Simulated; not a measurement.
## Band-structure calculation of SiSe2

The run: band-structure calculation of SiSe2 (Ibam, 6 atoms in the cell). Method and program: DFT PBE, scalar-relativistic, plane waves, PAW, no spin polarisation.

The structure derives from an entry of the Crystallography Open Database.

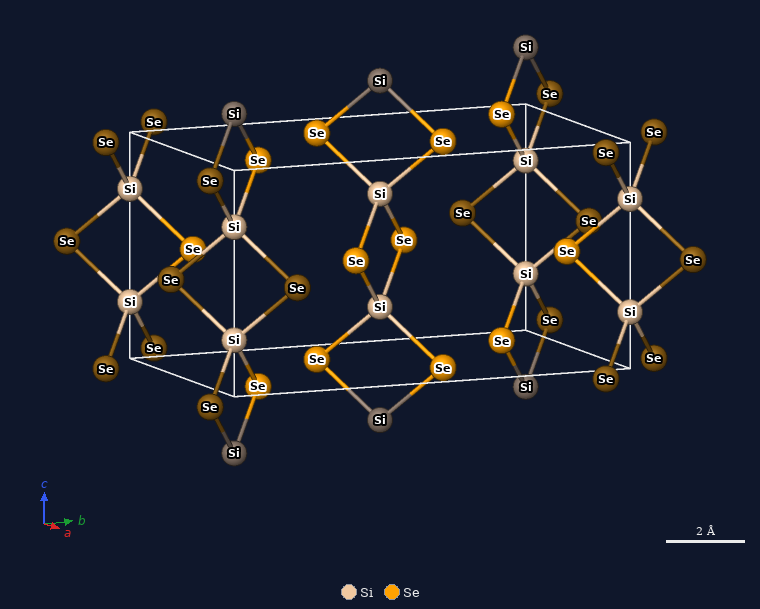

**Figure 1.** The structure as given in the input (ball-and-stick view of the cell 2 times as large as that of the calculation, set on its symmetry axes, seen slightly off an axis; neighbours outside the cell are drawn fainter). An atom can appear more than once, as a periodic image. Near neighbours in the periodic cell (some may lie outside the picture): Si has 4 Se at 2.30 Å; Se has 2 Si at 2.30 Å.

### Input
```yaml
crystal:
  lattice:
    - [-3.3504059656, 5.5963407408, 2.9664658936]
    - [3.3504059656, -5.5963407408, 2.9664658936]
    - [3.3504059656, 5.5963407408, -2.9664658936]
  atoms:
    - { symbol: Si, position: [0.25, 0.25, 0.0] }
    - { symbol: Si, position: [0.75, 0.75, 0.0] }
    - { symbol: Se, position: [0.1101346453, 0.8124913907, 0.922626036] }
    - { symbol: Se, position: [0.8898653547, 0.1875086093, 0.077373964] }
    - { symbol: Se, position: [0.6101346453, 0.6875086093, 0.2976432546] }
    - { symbol: Se, position: [0.3898653547, 0.3124913907, 0.7023567454] }
basis:
  ecutwfc: 420
  ecutrho_ratio: 4
kpoints:
  mp_grid: { grid: [6, 6, 6] }
  band_path:
    path:
      - [[0.0, 0.0, 0.0], [0.5, -0.5, 0.5], [0.33960383, -0.33960383, 0.66039617]]
      - [[-0.33960383, 0.33960383, 0.33960383], [0.0, 0.0, 0.0], [0.32024419, 0.32024419, -0.32024419]]
      - [[0.67975581, -0.32024419, 0.32024419], [0.5, -0.5, 0.5]]
      - [[0.0, 0.0, 0.0], [0.0, 0.5, 0.0], [0.25, 0.25, 0.25], [0.5, 0.0, 0.0], [0.0, 0.0, 0.0], [0.0, 0.0, 0.5], [0.25, 0.25, 0.25]]
    npoints: 14
hamiltonian:
  xc: pbe
scf:
  occupations: { method: gaussian, width: 0.05 }
  n_extra_bands: 17
output:
  forces: true
  stress: true
  eigenvalues: true
  populations: true
  dos: { projected: true, de: 0.02, nscf_kmesh: { grid: [9, 9, 9] } }
  bader: true
  write_density: true
  write_potential: true
  elf: true
  volumetric_format: npy
```

Hardware: 4 threads of Arm Neoverse V2, 24 GiB of memory available, shared host.

Launch command:
```bash
dft run input.yaml --threads 4 --pin off --max-ram 7168MiB --backend cpu --events-out ev --progress --plain --runs-dir out
```

### Output
```
scf.n_extra_bands = 17 over 36 filled bands (N_el = 72.0): the run solves 53 bands
Engine: dft, aarch64-unknown-linux-gnu
Pseudopotentials: kind: paw
Pseudopotential: Si, paw, valence charge 4, recommended cutoff 420 eV (normal), Si.paw
Pseudopotential: Se, paw, valence charge 16, recommended cutoff 420 eV (normal), Se.paw
Functional definition: PBE
  parameter kappa = 0.804
  parameter beta = 0.06672455060314922
  exchange = pbe_x(kappa = kappa, mu = beta*pi^2/3)
  correlation = pbe_c(beta = beta)
Crystal: 6 atoms, lattice volume = 222.485 Å³
Basis set: ecut = 420 eV, 4317 PW (Γ), exchange–correlation on 96×96×96 points (8 copies of the dense FFT grid, shifted against one another)
Bands: 53, of which v1, the nominal top of the filled ones, is band 36 counted from 1 (35 counted from 0)
Symmetry: 8 space group operations
Space group: Ibam (ITA 72), of the structure as read, at distance tolerance 6.1e-5 Å
k-points: 46 of 216
Non-local potential: Si, projectors of the file, l = 0: 2, l = 1: 2, l = 2: 2
Non-local potential: Se, projectors of the file, l = 0: 2, l = 1: 2, l = 2: 3, l = 3: 1
PAW form: soft (Blöchl's): semilocal exchange-correlation on the pseudo side does not see the compensation charge
PAW one-centre angular grid: Si, 110 points (default); XC on 64 Gauss nodes
PAW one-centre angular grid: Se, 590 points (default); XC on 64 Gauss nodes
Initial density: superposition of atomic densities (neutral atoms: chi_scale 0, normalization atom), corrected by the library's trained network
Initial wavefunctions: pseudopotential atomic-orbital guess
Functional: x = pbe(κ = 0.804, μ = 0.2195149727645171), c = pbe(β = 0.06672455060314922)
SCF iter   1: F=—  HF=-23150.688779 eV  |F-HF|=—  |Δ(HF+E_count)|=         —  Δρ=1.16e-3  dr2=2.89e-3  ethr=1.77e-3  ⟨swp⟩=6.6  Hψ=10900  notcnv=0  defer=150
preconditioner: auto → Resta (q_TF=auto, 2.261 Å⁻¹)  ε∞=2.5  [insulator: Δε(μ)=2.267 eV  Ē_g=11.676 eV  σ=0.050 eV  W_gap=1.00  n_scr=48 (ndim 8)  ℏωp=14.1 eV  f_vac=0.330  D(μ)=0.00/eV (n_scr^D=0)  ε∞_Penn≈2.5]
SCF iter   2: F=—  HF=-23150.690187 eV  |F-HF|=—  |Δ(HF+E_count)|=   1.41e-3  Δρ=5.67e-4  dr2=4.57e-4  ethr=4.02e-6  ⟨swp⟩=2.0  Hψ=3338  notcnv=0  defer=305
SCF iter   3: F=—  HF=-23150.690735 eV  |F-HF|=—  |Δ(HF+E_count)|=   5.48e-4  Δρ=2.38e-4  dr2=8.55e-5  ethr=6.34e-7  ⟨swp⟩=2.0  Hψ=2528  notcnv=0  defer=305
SCF iter   4: F=—  HF=-23150.690876 eV  |F-HF|=—  |Δ(HF+E_count)|=   1.41e-4  Δρ=5.76e-5  dr2=7.24e-6  ethr=1.19e-7  ⟨swp⟩=2.0  Hψ=2712  notcnv=0  defer=305
SCF iter   5: F=—  HF=-23150.690890 eV  |F-HF|=—  |Δ(HF+E_count)|=   1.40e-5  Δρ=1.25e-5  dr2=5.21e-7  ethr=1.01e-8  ⟨swp⟩=2.8  Hψ=3432  notcnv=0  defer=305
SCF iter   6: F=-23150.690891 eV  HF=-23150.690891 eV  |F-HF|=1.58e-7  |Δ(HF+E_count)|=   8.83e-7  Δρ=5.04e-6  dr2=7.03e-8  ethr=1.39e-10  ⟨swp⟩=17.1  Hψ=19118  notcnv=0
SCF 1 converged in 6 iterations: F = -23150.690891 eV  dr2 = 7.03e-8
  Residual-converged pass: ⟨swp⟩=1.0  Hψ=2624  notcnv=0  max |occ|·‖R‖ = 7.1e-9 eV (tolerance 1.0e-8 eV)  dr2=7.03e-8  dr2_onsite=1.77e-8  max |Δocc| = 9.7e-233
  greatest PAW one-centre occupation: 1.000 electrons in one spin orbital (limit 2), on the Se atom at site 3 (counted from 0), in its partial waves of l = 2
```

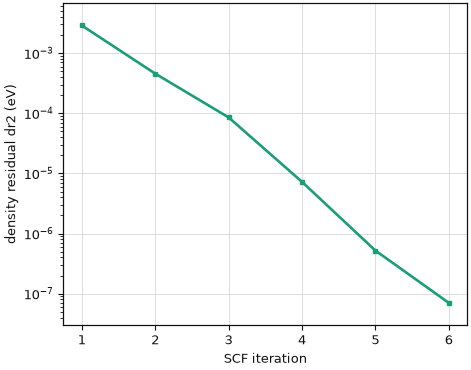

**Figure 2.** Convergence of the self-consistent field: density residual dr2 against the SCF iteration. The residual falls at every step.

```
NSCF: frozen V_eff on 158 k-points
NSCF: frozen V_eff on 125 k-points
SCF converged after 6 iterations
Free energy (F): -23150.690891 eV
Harris-Foulkes:  -23150.690891 eV  (|F-HF|=1.58e-7)
Internal energy: -23150.690891 eV  (E = F + TS)
E sigma→0 (E₀):  -23150.690891 eV
Fermi energy:    3.222292 eV
--- Per-component energies (eV) ---
  E_band       = -1891.736821
  E_kinetic    = 555.309420
  E_local      = -12952.271516  (includes V_loc(G=0)·N_el)
  E_nonlocal   = -2333.713645
  E_hartree    = 6226.108085
  E_xc         = -526.627755
  E_vxc        = -485.092024  (∫ρ·V_xc dr)
  E_paw        = -8669.926729  (= ΣΔE_a)
  E_vpaw       = 871.808345  (= ΣTr[D̂ρ^β])
  E_aug_tail   = -0.002324  (compensation charges beyond the density's cutoff)
  E_ewald      = -5449.566426
  E_smearing   = -0.000000  (= −TS)
  E_closure    = 0.000000  (closes the sum)
  Σ components = -23150.690891   (vs F -23150.690891, Δ=0.00e0)
--- Forces (eV/Å), atoms counted from 1 ---
  atom   1  Si     0.00000000     0.00000000     0.00000000
  atom   2  Si    -0.00000000     0.00000000     0.00000000
  atom   3  Se     0.00433804     0.00240717     0.00000000
  atom   4  Se    -0.00433804    -0.00240717     0.00000000
  atom   5  Se    -0.00433804     0.00240717     0.00000000
  atom   6  Se     0.00433804    -0.00240717     0.00000000
  max |Σ_I F_I| component: 8.67e-19 eV/Å
--- Stress (GPa, compression-positive) ---
       -0.027329       0.000000       0.000000
        0.000000       0.007173       0.000000
        0.000000       0.000000       0.002240
  P = ⅓ Tr σ = -0.0060 GPa (-0.060 kbar)
--- Band table (eV; the first three rows and the last of 46) ---
  k-point 0: bands = ["-44.7735", "-44.7729", "-44.7728", "-44.7728", "-44.7680", "-44.7680", "-44.7672", "-44.7672", "-44.6437", "-44.6435", "-44.6435", "-44.6433", "-44.6065", "-44.6065", "-44.6064", "-44.6062", "-44.5816", "-44.5814", "-44.5810", "-44.5810", "-11.9716", "-10.3797", "-10.0421", "-9.9948", "-5.3840", "-4.0304", "-2.4655", "-1.3793", "-1.3658", "-0.4818", "-0.4204", "0.5597", "0.5910", "1.1688", "1.2663", "1.9181", "4.9954", "5.1604", "5.5914", "6.7084", "7.4031", "7.5412", "7.7034", "7.7870", "8.5382", "8.5977", "8.6379", "9.0319", "10.2979", "10.3215", "10.8562", "11.5756", "11.9015"]
  k-point 1: bands = ["-44.7735", "-44.7729", "-44.7728", "-44.7728", "-44.7680", "-44.7680", "-44.7672", "-44.7672", "-44.6437", "-44.6435", "-44.6435", "-44.6433", "-44.6065", "-44.6065", "-44.6064", "-44.6062", "-44.5816", "-44.5814", "-44.5810", "-44.5810", "-11.9635", "-10.3789", "-10.0518", "-10.0051", "-5.3866", "-3.9955", "-2.4558", "-1.3783", "-1.3422", "-0.4689", "-0.4075", "0.5637", "0.6114", "0.9884", "1.2126", "1.9640", "5.1234", "5.2436", "5.7330", "6.5388", "7.2511", "7.4625", "7.6487", "7.9147", "8.5631", "8.6690", "8.6744", "8.8942", "10.4459", "10.4478", "10.9273", "11.4860", "11.7180"]
  k-point 2: bands = ["-44.7736", "-44.7729", "-44.7728", "-44.7728", "-44.7680", "-44.7680", "-44.7672", "-44.7672", "-44.6437", "-44.6435", "-44.6435", "-44.6433", "-44.6066", "-44.6065", "-44.6064", "-44.6062", "-44.5816", "-44.5814", "-44.5810", "-44.5810", "-11.9471", "-10.3765", "-10.0784", "-10.0193", "-5.3917", "-3.9242", "-2.4318", "-1.3957", "-1.2714", "-0.4838", "-0.3286", "0.5048", "0.6154", "0.7318", "1.1376", "2.0484", "5.0409", "5.6896", "6.0794", "6.2539", "6.9591", "7.4090", "7.6473", "8.0477", "8.4437", "8.5776", "8.8774", "8.9245", "10.4412", "10.5815", "10.8621", "11.1326", "11.5355"]
  k-point 45: bands = ["-44.7736", "-44.7728", "-44.7728", "-44.7728", "-44.7680", "-44.7680", "-44.7672", "-44.7672", "-44.6437", "-44.6435", "-44.6435", "-44.6433", "-44.6066", "-44.6066", "-44.6064", "-44.6062", "-44.5816", "-44.5814", "-44.5810", "-44.5810", "-11.9251", "-10.3718", "-10.0917", "-10.0663", "-5.4194", "-3.8398", "-2.2631", "-1.2736", "-1.1918", "-0.3187", "-0.2369", "0.4053", "0.4252", "0.4871", "0.8944", "2.0338", "4.4010", "5.8123", "6.1618", "6.3674", "6.3676", "7.3395", "7.5435", "7.8401", "8.2941", "8.6819", "9.2487", "9.4887", "10.2424", "11.5200", "11.6697", "12.2521", "12.4769"]
--- Löwdin populations: 6 sites ---
  site symbol       q [e]
     0     Si      3.3794
     1     Si      3.3794
     2     Se     16.1914
     3     Se     16.1914
     4     Se     16.1914
     5     Se     16.1914
  spilling = 0.006603 (of n_electrons = 72.000000)
--- Bader charges: 6 sites ---
  site symbol  charge [e]  shift [e]
     0     Si      2.0212     0.0233
     1     Si      2.0213     0.0233
     2     Se     -1.0106     0.0117
     3     Se     -1.0106     0.0117
     4     Se     -1.0106     0.0117
     5     Se     -1.0106     0.0117
  estimated error of the sums over rays = 3.5e-4 e
```

### File bader_charges.tsv
```
# site	symbol	x_ang	y_ang	z_ang	partial_charge_e	electrons	volume_ang3	relative_density_drop	shared_charge_e	partial_wave_shift_e
# quadrature_error_electrons = 3.5e-4
0	Si	0.0000	0.0000	1.4832	2.02122	11.97878	9.89	-	2.02122	0.02334
1	Si	0.0000	0.0000	4.4497	2.02129	11.97871	9.89	-	2.02129	0.02334
2	Se	5.4444	1.2327	0.0000	-1.01063	35.01063	43.84	-	-1.01063	0.01167
3	Se	-2.0939	4.3636	2.9665	-1.01064	35.01064	43.84	-	-1.01064	0.01167
4	Se	1.2565	1.2327	2.9665	-1.01061	35.01061	43.83	-	-1.01061	0.01167
5	Se	2.0939	4.3636	0.0000	-1.01062	35.01062	43.84	-	-1.01062	0.01167
```

### File populations.tsv
```
# site	symbol	l	j	q
# orbitals = lowdin
# n_electrons = 72.000000
# spilling = 0.006603
0	Si	0_3S	-	1.160696
0	Si	1_3P	-	2.218731
1	Si	0_3S	-	1.160696
1	Si	1_3P	-	2.218731
2	Se	0_4S	-	1.804168
2	Se	1_4P	-	4.387463
2	Se	2_3D	-	9.999794
3	Se	0_4S	-	1.804168
3	Se	1_4P	-	4.387463
3	Se	2_3D	-	9.999794
4	Se	0_4S	-	1.804168
4	Se	1_4P	-	4.387463
4	Se	2_3D	-	9.999794
5	Se	0_4S	-	1.804168
5	Se	1_4P	-	4.387463
5	Se	2_3D	-	9.999794
```

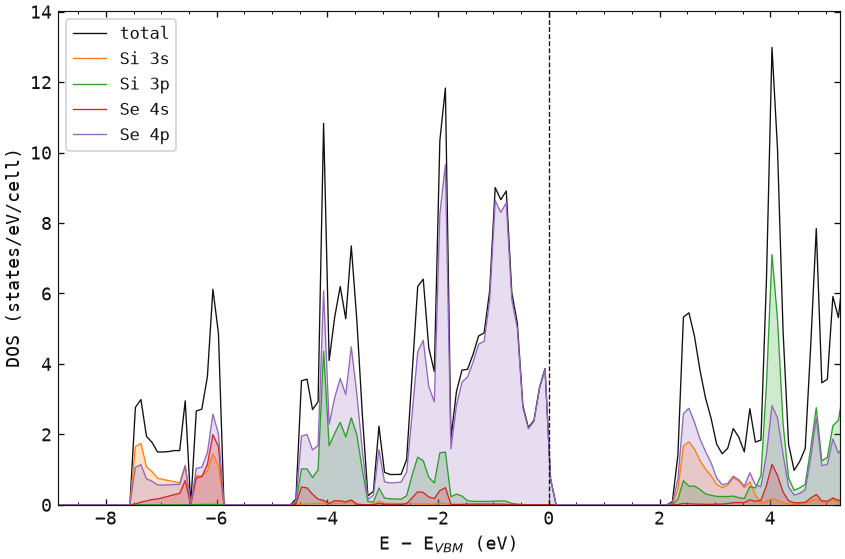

**Figure 3.** Density of states (projected on Löwdin-orthogonalised atomic shells), with energies from the valence-band top. There is a gap of 2.26 eV on the k-point mesh.

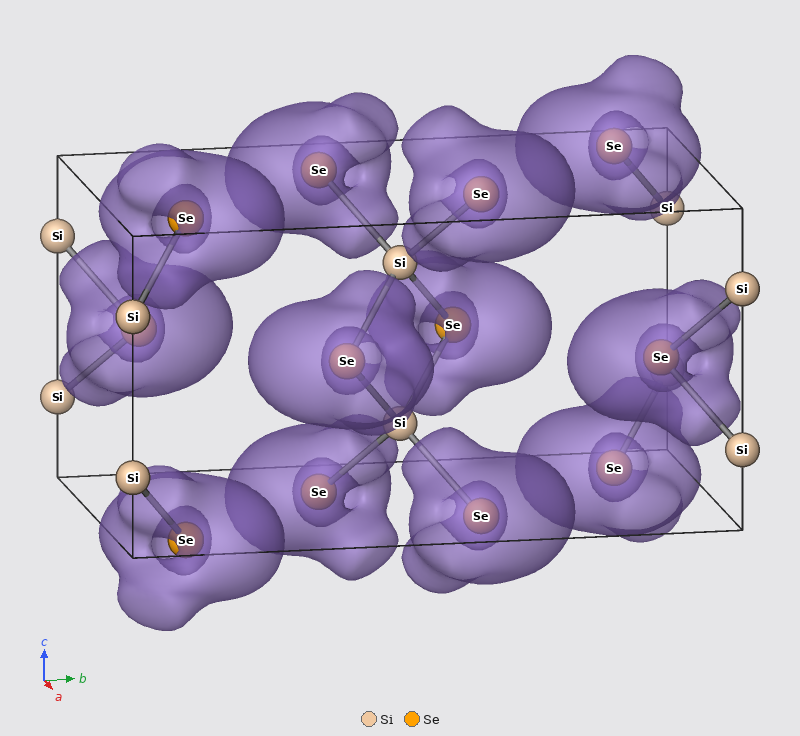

**Figure 4.** Isosurface of the ELF at 0.65 (purple), seen slightly off an axis. Only the valence region is drawn (cores and ρ < 0.01 e/Å³ removed). Sticks mark near contacts. The outline is the cell set on symmetry axes. Values along some short contacts: Si–Se (2.30 Å): the ELF peaks at about 0.90 between the atoms, which marks a covalent bond. In a PAW calculation such maps are meaningful between the atoms, not at the nuclei.

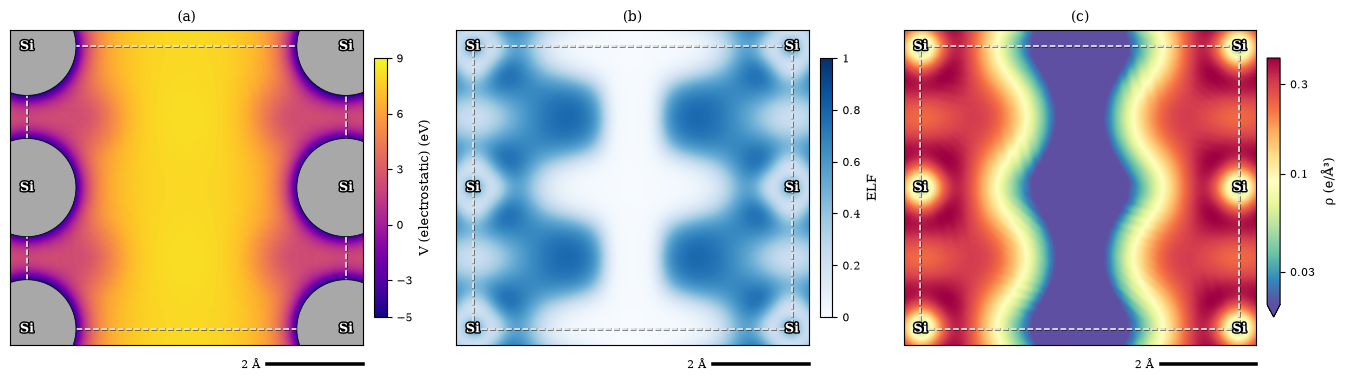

**Figure 5.** (a) electrostatic potential energy of an electron; (b) ELF; (c) valence pseudo-density on the (010) plane of the conventional cell. Grey discs, where drawn, cover atomic cores. Away from the nuclei the density in this plane falls to 0.004 e/Å³ at its lowest. Outside the cores the potential energy rises away from the atoms and is highest about 2.4 Å from the nearest atoms; outside the discs it spans about 12 eV, and its zero is arbitrary.

### Results in brief

```tsv
quantity	value
outcome	converged
space group (tolerance 0.01 Å)	Ibam (72)
electrons treated	72
free energy	−23150.6909 eV
Fermi energy	3.222 eV
gap on the k-point mesh	2.26 eV
gap on the band path	2.22 eV
pressure	−0.01 GPa
largest force (length of the vector)	0.005 eV/Å
wall time	42 s (CPU time 2.7 min)
peak memory	1.3 GiB
```
